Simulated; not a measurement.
**RuSi₄₇: geometry relaxation (part 1 of 3)**

System: RuSi₄₇ (defect cell, 48 atoms in the cell).
Method: DFT PBE, scalar-relativistic, plane waves, PAW, spin-polarised.

The structure derives from a Materials Project entry. It belongs to a series of runs on one base structure; here: Ru on a Si site (f), charge +0, atoms relaxed at the host's cell, started again with a moment of 2 μB.

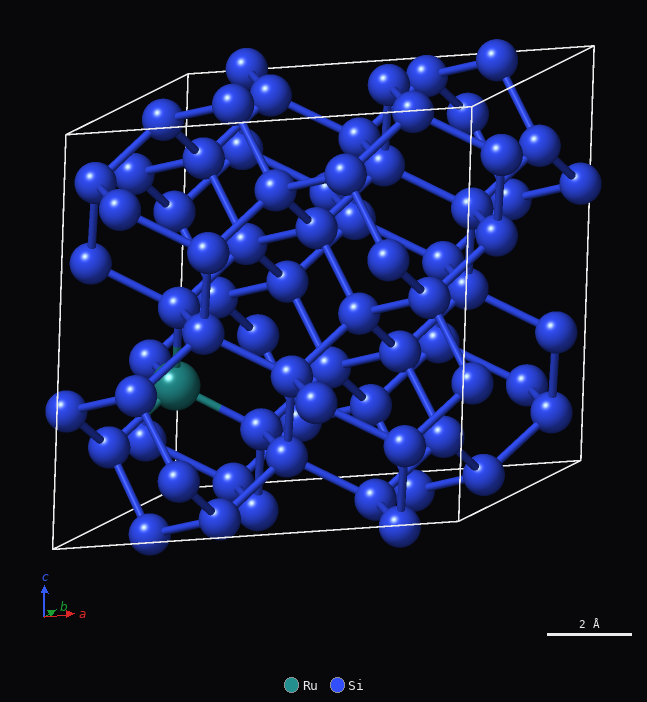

Fig. 1: The structure as given in the input (ball-and-stick view of the cell of the calculation, seen slightly off an axis). Near neighbours in the crystal (not all of them lie inside the picture): Ru has 4 Si at 2.32 to 2.34 Å; Si has 4 Si at 2.36 to 2.39 Å; Si has 1 Ru at 2.32 to 2.34 Å and 3 Si at 2.38 to 2.39 Å.

### Results in brief

| quantity | value |
| --- | --- |
| outcome | converged |
| electrons treated | 204 |
| free energy | −35760.1487 eV |
| Fermi energy | 6.324 eV |
| gap on the k-point mesh | 0.98 eV |
| net moment of the cell | 0.00 μB |
| integrated absolute moment | 0.00 μB |
| final volume | 981.12 Å³ |
| largest force (length of the vector) at the end | 0.016 eV/Å |
| hardware | 4 threads of Arm Neoverse V1, 24 GiB of memory available, shared host |
| wall time | 79 s (CPU time 4.9 min) |
| peak memory | 2.9 GiB |

### Notes

The program warns: starting moments were lost or changed.

### Input
```yaml
crystal:
  lattice:
    - [7.7025612697, 1.0e-10, -6.3650227274]
    - [-3.8512806348, -6.6706137338, -6.3650227274]
    - [-3.8512806349, 6.6706137337, -6.3650227274]
  atoms:
    - { symbol: Ru, position: [0.1476976899, 0.4810310233, 0.3143643566], spin: 2.0 }
    - { symbol: Si, position: [0.3109691101, 0.645529612, 0.9790177734] }
    - { symbol: Si, position: [0.9785958847, 0.3128761734, 0.6449617305] }
    - { symbol: Si, position: [0.8123511067, 0.6443024435, 0.4788629454] }
    - { symbol: Si, position: [0.4782950638, 0.3119292181, 0.1462095067] }
    - { symbol: Si, position: [0.6454074582, 0.4789596405, 0.8123904463] }
    - { symbol: Si, position: [0.3121962787, 0.1456844401, 0.4776357768] }
    - { symbol: Si, position: [0.9795428401, 0.8116283971, 0.1452625514] }
    - { symbol: Si, position: [0.1456263072, 0.979057113, 0.8120741249] }
    - { symbol: Si, position: [0.6457237796, 0.9787407916, 0.3122929738] }
    - { symbol: Si, position: [0.8120367613, 0.1453700946, 0.9787034279] }
    - { symbol: Si, position: [0.4787162423, 0.8120495756, 0.645382909] }
    - { symbol: Si, position: [0.1457774274, 0.3128686108, 0.9803571993] }
    - { symbol: Si, position: [0.3119323415, 0.4784133584, 0.6453033634] }
    - { symbol: Si, position: [0.9795352775, 0.147023866, 0.312444094] }
    - { symbol: Si, position: [0.8136905326, 0.4791107607, 0.1462019442] }
    - { symbol: Si, position: [0.4788450269, 0.1455766353, 0.8122565754] }
    - { symbol: Si, position: [0.645716674, 0.3119857461, 0.4790322302] }
    - { symbol: Si, position: [0.3123655635, 0.9790500073, 0.1453190794] }
    - { symbol: Si, position: [0.9786524128, 0.6456988969, 0.8123833406] }
    - { symbol: Si, position: [0.145080025, 0.81197003, 0.4785990082] }
    - { symbol: Si, position: [0.6455899087, 0.8121783602, 0.9789099686] }
    - { symbol: Si, position: [0.8122433019, 0.978923242, 0.6455116935] }
    - { symbol: Si, position: [0.4786366967, 0.6452656749, 0.3117466917] }
    - { symbol: Si, position: [0.0250981474, 0.3584314808, 0.1917648141] }
    - { symbol: Si, position: [0.1872629747, 0.5208451321, 0.8538856365] }
    - { symbol: Si, position: [0.8542408627, 0.1874629428, 0.5212647677] }
    - { symbol: Si, position: [0.6872189699, 0.5205963081, 0.3541784654] }
    - { symbol: Si, position: [0.354598101, 0.187574196, 0.0207962762] }
    - { symbol: Si, position: [0.5210001253, 0.3539811403, 0.6874101604] }
    - { symbol: Si, position: [0.1875117988, 0.0205523032, 0.3539296414] }
    - { symbol: Si, position: [0.8541296095, 0.6879314343, 0.0209075293] }
    - { symbol: Si, position: [0.020647807, 0.8540768271, 0.687666792] }
    - { symbol: Si, position: [0.5207434937, 0.8543334586, 0.1873144736] }
    - { symbol: Si, position: [0.6874699631, 0.0208032965, 0.8541366298] }
    - { symbol: Si, position: [0.3542363163, 0.6875696496, 0.520902983] }
    - { symbol: Si, position: [0.021324243, 0.1880109238, 0.8546079434] }
    - { symbol: Si, position: [0.1870563685, 0.3560905758, 0.5177628646] }
    - { symbol: Si, position: [0.8546775905, 0.0212746101, 0.1879909096] }
    - { symbol: Si, position: [0.6879412767, 0.3546575763, 0.0213442571] }
    - { symbol: Si, position: [0.3542912745, 0.021304858, 0.68749093] }
    - { symbol: Si, position: [0.5212213915, 0.18718506, 0.3542716863] }
    - { symbol: Si, position: [0.1876050196, 0.8545547248, 0.0205183933] }
    - { symbol: Si, position: [0.8538517267, 0.520938353, 0.6878880582] }
    - { symbol: Si, position: [0.0227572424, 0.6844295313, 0.3537230351] }
    - { symbol: Si, position: [0.5208242633, 0.6876246078, 0.8546381914] }
    - { symbol: Si, position: [0.6879715247, 0.8541575966, 0.5209579412] }
    - { symbol: Si, position: [0.3510961979, 0.5203897018, 0.1894239091] }
  host:
    lattice:
      - [3.8512806348, 0.0, 0.0]
      - [-1.9256403174, 3.3353068669, 0.0]
      - [0.0, 0.0, 6.3650227274]
    atoms:
      - { symbol: Si, position: [0.3333333333, 0.6666666667, 0.0629309403] }
      - { symbol: Si, position: [0.6666666667, 0.3333333333, 0.5629309403] }
      - { symbol: Si, position: [0.3333333333, 0.6666666667, 0.4370690597] }
      - { symbol: Si, position: [0.6666666667, 0.3333333333, 0.9370690597] }
basis:
  ecutwfc: 420
  xc_grid: 2
kpoints:
  mp_grid: { grid: [2, 2, 2], shift: [0.5, 0.5, 0.5] }
hamiltonian:
  xc: pbe
scf:
  occupations: { method: gaussian, width: 0.02 }
output:
  forces: true
  stress: false
  eigenvalues: true
  populations: true
  charged_corrections:
    defect_position: [0.14568969, 0.47902302, 0.31235635]
    epsilon: [[12.6179, 0.0, 0.0], [0.0, 12.6179, 0.0], [0.0, 0.0, 13.7065]]
  write_density: true
  write_potential: true
  elf: true
  volumetric_format: npy
magnetization:
  spin_polarized: true
relax:
  adjacent_minimum: "off"
  f_tol: 0.025
  max_steps: 45
```

Run as:
```bash
dft run input.yaml --threads 4 --pin off --max-ram 6144MiB --backend cpu --events-out ev --progress --plain --runs-dir out
```

### Log
```
Engine: dft, aarch64-unknown-linux-gnu
Pseudopotentials: kind: paw
Pseudopotential: Ru, paw, valence charge 16, recommended cutoff 420 eV (normal), Ru.paw
Pseudopotential: Si, paw, valence charge 4, recommended cutoff 420 eV (normal), Si.paw
Functional definition: PBE
  parameter kappa = 0.804
  parameter beta = 0.06672455060314922
  exchange = pbe_x(kappa = kappa, mu = beta*pi^2/3)
  correlation = pbe_c(beta = beta)
Crystal: 48 atoms, lattice volume = 981.120 Å³
Basis set: ecut = 420 eV, 19113 PW (Γ), exchange–correlation on 144×144×144 points (8 copies of the dense FFT grid, shifted against one another)
Bands: 151, of which v1, the nominal top of the filled ones, is band 102 counted from 1 (101 counted from 0)
Symmetry: 3 space group operations
Space group: R3 (ITA 146), of the structure as read, at distance tolerance 9.9e-5 Å
Magnetic group: BNS 146.10 (UNI 1240), of the structure as read, at distance tolerance 9.9e-5 Å
k-points: 2 of 8 (time reversal used)
Non-local potential: Ru, projectors of the file, l = 0: 3, l = 1: 2, l = 2: 2, l = 3: 1
Non-local potential: Si, projectors of the file, l = 0: 2, l = 1: 2, l = 2: 2
PAW form: soft (Blöchl's): semilocal exchange-correlation on the pseudo side does not see the compensation charge
PAW one-centre angular grid: Ru, 590 points (default); XC on 64 Gauss nodes
PAW one-centre angular grid: Si, 110 points (default); XC on 64 Gauss nodes
Initial density: superposition of atomic densities (chi_scale 0.1, normalization cell)
Starting moments: Σ|m| = 2 μB on 1 of 48 sites
Initial wavefunctions: pseudopotential atomic-orbital guess
Functional: x = pbe(κ = 0.804, μ = 0.2195149727645171), c = pbe(β = 0.06672455060314922)
SCF iter   1: F=—  HF=-35763.374698 eV  |F-HF|=—  |Δ(HF+E_count)|=         —  Δρ=2.49e-2 (↑2.49e-2 ↓2.30e-2)  dr2=1.91e1  dr2_m=3.83e-1  M=0.000 μB ∫|m|=1.722 μB  β_m=0.30  ethr=3.10e-3  ⟨swp⟩=6.0  Hψ=2752  notcnv=0  defer=70
Mixer restart at iter 1: flushing history
preconditioner: auto → Resta (q_TF=auto, 2.100 Å⁻¹)  ε∞=5.6  [insulator: Δε(μ)=0.307 eV  Ē_g=7.744 eV  σ=0.020 eV  W_gap=1.00  n_scr=154 (ndim 8)  ℏωp=16.6 eV  f_vac=0.000  D(μ)=0.00/eV (n_scr^D=0)  ε∞_Penn≈5.6]
spin=Collinear: Resta preconditioning applied to the charge; magnetization (m = ρ↑ − ρ↓) channel mixes plain (no charge-response kernel on spin).
SCF iter   2: F=—  HF=-35761.285898 eV  |F-HF|=—  |Δ(HF+E_count)|=    2.09e0  Δρ=1.79e-2 (↑1.79e-2 ↓1.74e-2)  dr2=1.03e1  dr2_m=2.32e-1  M=0.000 μB ∫|m|=1.547 μB  β_m=0.65  ethr=3.10e-3  ⟨swp⟩=2.2  Hψ=723  notcnv=0  defer=106
SCF iter   3: F=—  HF=-35759.924116 eV  |F-HF|=—  |Δ(HF+E_count)|=    1.36e0  Δρ=3.94e-3 (↑3.94e-3 ↓2.73e-3)  dr2=3.04e-1  dr2_m=4.57e-2  M=0.000 μB ∫|m|=0.760 μB  β_m=0.66  ethr=3.10e-3  ⟨swp⟩=2.8  Hψ=972  notcnv=0  defer=176
SCF iter   4: F=—  HF=-35760.019388 eV  |F-HF|=—  |Δ(HF+E_count)|=   9.53e-2  Δρ=2.12e-3 (↑1.25e-3 ↓2.12e-3)  dr2=7.62e-2  dr2_m=1.70e-2  M=0.000 μB ∫|m|=0.487 μB  β_m=0.83  ethr=1.49e-4  ⟨swp⟩=2.0  Hψ=1032  notcnv=0  defer=176
SCF iter   5: F=—  HF=-35760.144223 eV  |F-HF|=—  |Δ(HF+E_count)|=         —  Δρ=6.64e-4 (↑6.64e-4 ↓3.82e-4)  dr2=3.13e-3  dr2_m=2.04e-3  M=0.000 μB ∫|m|=0.088 μB  β_m=0.83  ethr=3.73e-5  ⟨swp⟩=3.5  Hψ=1078  notcnv=0  defer=176
SCF iter   6: F=—  HF=-35760.145212 eV  |F-HF|=—  |Δ(HF+E_count)|=   9.89e-4  Δρ=2.31e-4 (↑2.31e-4 ↓9.28e-5)  dr2=1.57e-3  dr2_m=1.07e-4  M=0.000 μB ∫|m|=0.031 μB  β_m=0.92  ethr=1.53e-6  ⟨swp⟩=2.0  Hψ=1105  notcnv=0  defer=176
SCF iter   7: F=—  HF=-35760.148378 eV  |F-HF|=—  |Δ(HF+E_count)|=   3.17e-3  Δρ=1.48e-4 (↑1.48e-4 ↓5.76e-5)  dr2=2.61e-4  dr2_m=8.88e-5  M=0.000 μB ∫|m|=0.017 μB  β_m=0.96  ethr=7.70e-7  ⟨swp⟩=2.8  Hψ=1023  notcnv=0  defer=176
SCF iter   8: F=—  HF=-35760.148727 eV  |F-HF|=—  |Δ(HF+E_count)|=   3.49e-4  Δρ=2.90e-5 (↑2.90e-5 ↓1.81e-5)  dr2=2.71e-5  dr2_m=2.89e-6  M=0.000 μB ∫|m|=0.002 μB  β_m=0.98  ethr=1.28e-7  ⟨swp⟩=3.0  Hψ=1063  notcnv=0  defer=176
SCF iter   9: F=—  HF=-35760.148713 eV  |F-HF|=—  |Δ(HF+E_count)|=   1.39e-5  Δρ=1.76e-5 (↑1.76e-5 ↓5.53e-6)  dr2=1.51e-5  dr2_m=5.27e-7  M=0.000 μB ∫|m|=0.001 μB  β_m=0.89  ethr=1.33e-8  ⟨swp⟩=2.5  Hψ=959  notcnv=0  defer=176
SCF iter  10: F=—  HF=-35760.148730 eV  |F-HF|=—  |Δ(HF+E_count)|=   1.70e-5  Δρ=9.16e-6 (↑9.16e-6 ↓4.56e-6)  dr2=5.43e-6  dr2_m=5.20e-8  M=0.000 μB ∫|m|=0.000 μB  β_m=0.94  ethr=7.40e-9  ⟨swp⟩=2.0  Hψ=924  notcnv=0  defer=176
SCF iter  11: F=—  HF=-35760.148736 eV  |F-HF|=—  |Δ(HF+E_count)|=   5.89e-6  Δρ=2.25e-6 (↑1.55e-6 ↓2.25e-6)  dr2=3.72e-7  dr2_m=1.25e-9  M=0.000 μB ∫|m|=0.000 μB  β_m=0.97  ethr=2.66e-9  ⟨swp⟩=2.5  Hψ=1011  notcnv=0  defer=176
SCF iter  12: F=-35760.148736 eV  HF=-35760.148736 eV  |F-HF|=5.30e-9  |Δ(HF+E_count)|=   5.46e-7  Δρ=3.42e-7 (↑3.42e-7 ↓2.93e-7)  dr2=6.82e-9  dr2_m=5.31e-10  M=0.000 μB ∫|m|=0.000 μB  ethr=1.83e-10  ⟨swp⟩=18.8  Hψ=6006  notcnv=0
WARN: the starting moments were not kept: the SCF closed with an absolute magnetisation of 5.3e-5 μB, where they sum to 2 μB in size (1 site). That is at most 0.1 of that sum. Measured as dr2_m measures the in/out step, that magnetisation stands 2.3e-10 eV from none, at or under the dr2_threshold of 1.6e-5 eV: it is no larger than a step whose dr2_m would equal this threshold. The system may hold no moment; this SCF shows only that its start led to no more than that. To try another start: raise the starting moments (crystal.atoms[].spin, magnetization.per_species, magnetization.initial_magnetization, or on a non-collinear deck that types none of these the spinor_matrix: blocks that start its atoms; where the total moment is fixed, keep their sum and leave initial_magnetization as it is; typed ones take the place of any that the run laid by itself, positive ones on a crystal's lanthanoids without a Hubbard term where scf.initial_density.shell_occupations: [] is typed) or, if the notice of its spin-set hold's release reads "site moments contracting" or "site moments show no strong build", lengthen the hold (scf.mixing.spin_hold: { on: { confirm: 4 } }). Each may lead to a state that holds a moment. A second SCF, from the converged charge density, with the starting moments and any scf.initial_density.shell_occupations laid on it anew, would have followed, and was not run: the deck does not ask for one (magnetization.retry_lost_moments is false, the default). To let it run, set magnetization.retry_lost_moments: true and run the deck again, where that key's refused combinations let it; where memory then withholds it, that run's warning says so.
SCF 1 converged in 12 iterations: F = -35760.148736 eV  dr2 = 6.82e-9
  greatest PAW one-centre occupation: 0.999 electrons in one spin orbital (limit 2), on the Ru atom at site 0 (counted from 0), in its partial waves of l = 0
relax step   1: F+E_penalty+E_count = -35760.14873619 eV  Δ(F+E_penalty+E_count) = +0.000e0 eV  max|allowed force component| = 1.569e-2 eV/Å  Δτ_max = 0.0000 Å  (12 SCF iters, dr2 threshold 1.56e-5 eV, accepted)
Initial density: handed on by an earlier stage of this run
Starting moments: Σ|m| = 2 μB on 1 of 48 sites; this step starts from the density that it was given
Initial wavefunctions: those handed on with the density
iter 1 solved again at ethr=2.70e-12 eV; its pass at ethr=3.10e-3 eV (dr2=5.51e-9 eV) is discarded
SCF iter   1: F=—  HF=-35760.148736 eV  |F-HF|=—  |Δ(HF+E_count)|=         —  Δρ=4.65e-7 (↑4.65e-7 ↓2.58e-7)  dr2=5.44e-9  dr2_m=7.51e-10  M=0.000 μB ∫|m|=0.000 μB  β_m=0.65  ethr=2.70e-12  ⟨swp⟩=1.0  Hψ=1424  notcnv=0
preconditioner: auto → Resta (q_TF=auto, 2.100 Å⁻¹)  ε∞=5.8  [insulator: Δε(μ)=0.977 eV  Ē_g=7.615 eV  σ=0.020 eV  W_gap=1.00  n_scr=154 (ndim 8)  ℏωp=16.6 eV  f_vac=0.000  D(μ)=0.00/eV (n_scr^D=0)  ε∞_Penn≈5.8]
spin=Collinear: Resta preconditioning applied to the charge; magnetization (m = ρ↑ − ρ↓) channel mixes plain (no charge-response kernel on spin).
SCF iter   2: F=-35760.148736 eV  HF=-35760.148736 eV  |F-HF|=4.26e-9  |Δ(HF+E_count)|=  6.98e-10  Δρ=3.41e-7 (↑1.02e-7 ↓3.41e-7)  dr2=4.88e-9  dr2_m=1.45e-10  M=0.000 μB ∫|m|=0.000 μB  ethr=2.67e-12  ⟨swp⟩=5.0  Hψ=2807  notcnv=0
the starting moments were not kept: the SCF closed with an absolute magnetisation of 3.0e-5 μB, where they sum to 2 μB in size (1 site). That is at most 0.1 of that sum. Measured as dr2_m measures the in/out step, that magnetisation stands 7.2e-11 eV from none, at or under the dr2_threshold of 1.0e-7 eV: it is no larger than a step whose dr2_m would equal this threshold.
SCF 2 converged in 2 iterations: F = -35760.148736 eV  dr2 = 4.88e-9
relax step   2: F+E_penalty+E_count = -35760.14873619 eV  Δ(F+E_penalty+E_count) = -1.179e-9 eV  max|allowed force component| = 1.570e-2 eV/Å  Δτ_max = 0.0000 Å  (2 SCF iters, accepted)
```

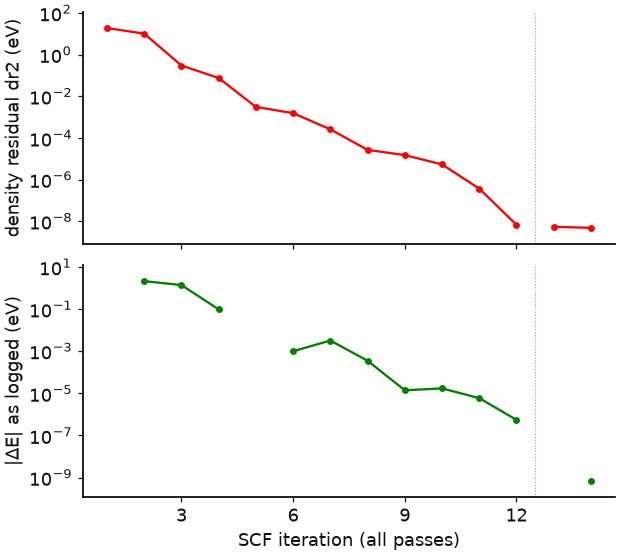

Fig. 2: Convergence of the self-consistent field: density residual dr2 and size of the energy change against the SCF iteration. The dotted lines part the SCF passes of the relaxation: geometry steps, rejected trials and re-solves on a re-selected basis. The passes take 12 and 2 iterations.

```
SCF converged after 2 iterations
Magnetization: 0.0000 μB (102.0000 up, 102.0000 down)
Absolute magnetization: 0.0000 μB (∫|ρ↑−ρ↓|, with the PAW one-centre terms)
Spin contamination: 0.0000 ħ² per cell (⟨S²⟩ above its minimum at these occupations)
```
